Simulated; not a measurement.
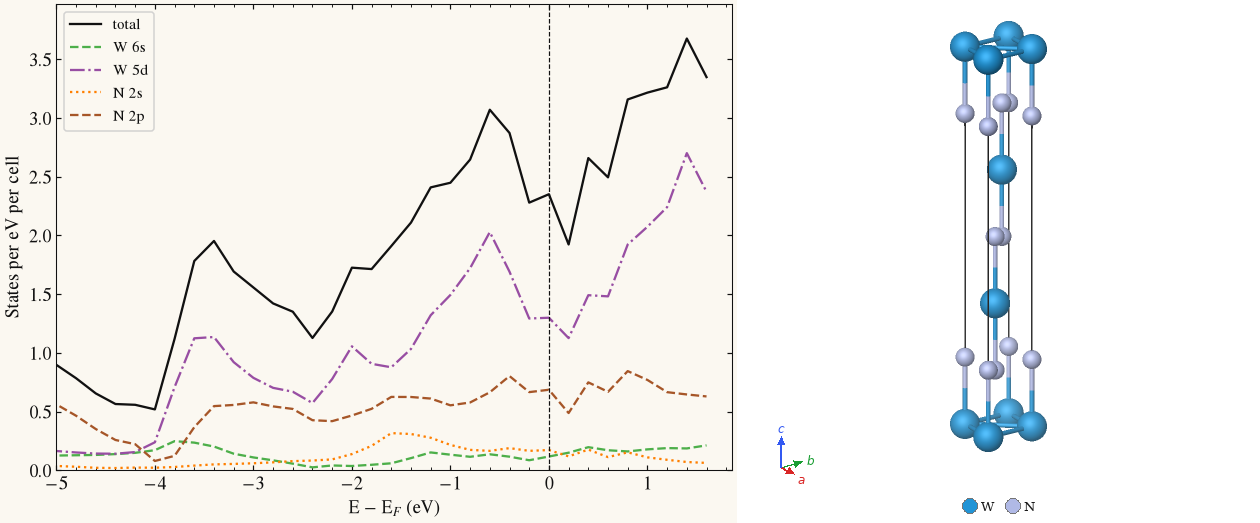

Density of states of WN$_{2}$, space group R-3m (No. 166), 3 atoms in the cell, beside the structure. Method: DFT, PBE, PAW with the program's default frozen-core files, scalar-relativistic, no spin polarisation, 16×16×16 k mesh, 420 eV cutoff. Energies are counted from the Fermi level. The partial curves are projected on Löwdin-orthogonalised atomic shells.

It is a metal. The density of states at the Fermi level is about 2.2 per eV and cell (mean within 0.25 eV), or 0.73 per atom. By projected weight, the states within 0.3 eV of the Fermi level are W 5d (60 %) and N 2p (30 %).

The atoms aren't at rest in this cell (largest force 0.5 eV/Å), so the relaxed material can differ. The cell is at −19 GPa in this functional. Spin-orbit coupling is left out, which matters for W.

Cost: the run behind this (3 atoms in its input) took 38 s of wall time on one thread (processor not recorded). Command: `dft run input.yaml --threads 1 --pin off --max-ram 3072MiB --backend cpu --events-out ev --progress --plain --runs-dir out`. The program was a development build.
